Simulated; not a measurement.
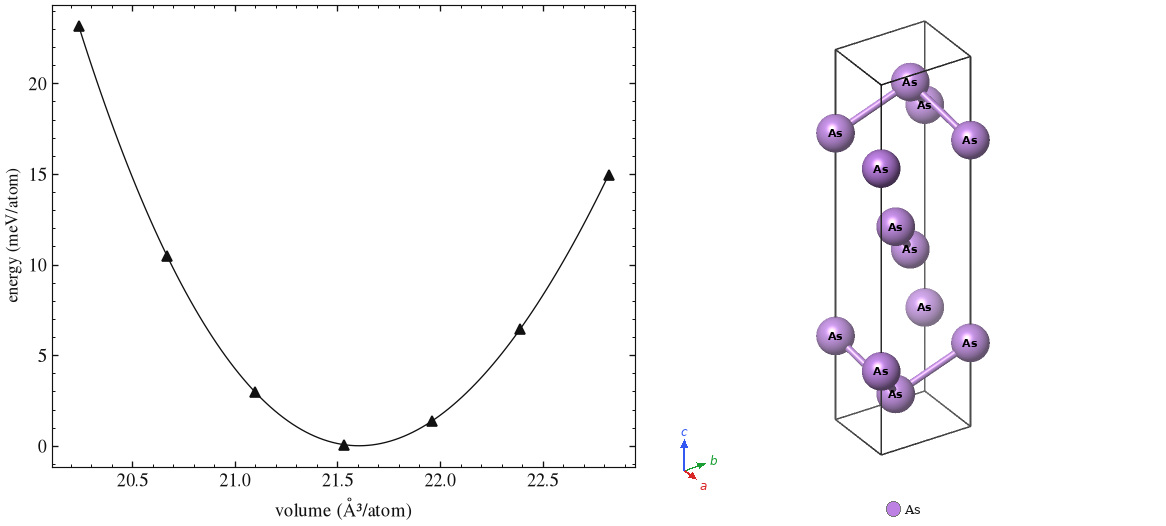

Plotted: energy against volume for As, space group R-3m (No. 166). The conventional cell is drawn beside the plot.

Structure:
```cif
data_structure
_symmetry_space_group_name_H-M 'P 1'
_symmetry_Int_Tables_number 1
_cell_length_a 4.1310
_cell_length_b 4.1310
_cell_length_c 4.1310
_cell_angle_alpha 54.167
_cell_angle_beta 54.167
_cell_angle_gamma 54.167
_cell_volume 43.06
loop_
_atom_site_label
_atom_site_type_symbol
_atom_site_fract_x
_atom_site_fract_y
_atom_site_fract_z
_atom_site_occupancy
As1 As 0.22600 0.22600 0.22600 1
As2 As 0.77400 0.77400 0.77400 1
```

Computed with an electronic-structure code: plane-wave DFT, no spin polarisation; energies at scaled volumes of the given cell, shape and fractions fixed, counted from the fit's minimum, third-order Birch-Murnaghan fit. Level: PBEsol.

- k mesh: 9×9×9
- occupations: Fermi–Dirac
- smearing width: 0.05 eV
- potentials: built-in PAW
- wave cutoff: 420 eV
- density cutoff: 1680 eV

This calculation gives: equilibrium volume 21.61 Å³/atom and bulk modulus 76.8 GPa.

Now the level changes from PBEsol to r2SCAN. The second calculation uses wave cutoff 500.0 eV. How do these quantities change?

The equilibrium volume rises from 21.61 to 22.06 Å³/atom (+2.1 %) and the bulk modulus falls from 76.8 to 74.0 GPa (−3.6 %).

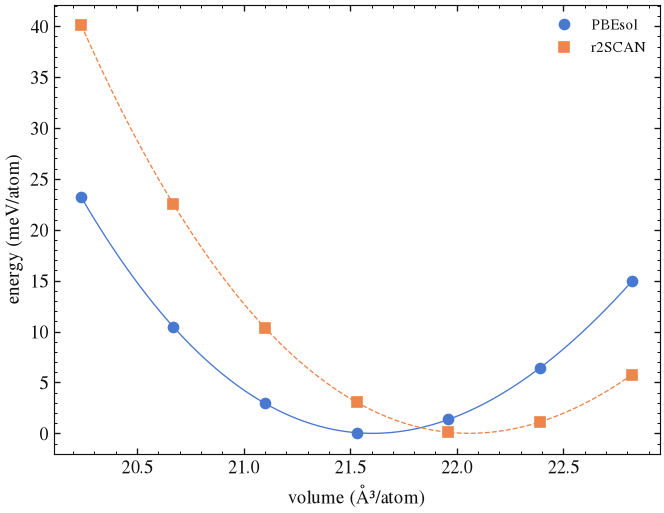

The two results together.

For both, limits of the calculation: the atomic fractions, and in a volume scan the shape, are frozen while scaling, which makes layered, chain and framework solids too stiff.

V0 and the bulk modulus come from third-order Birch–Murnaghan fits.

Wall-clock times with 2 atoms in the input: PBEsol single point (7 runs), 1.8 to 2.9 s each; r2SCAN single point (7 runs), 3.3 to 6.3 s each; PBEsol equation of state, 16 s; r2SCAN equation of state, 34 s. They ran on 2 threads of AMD EPYC 7R43 (Zen 3). Each time covers all that its run computed. The hosts were shared with other jobs. The program was a development build.
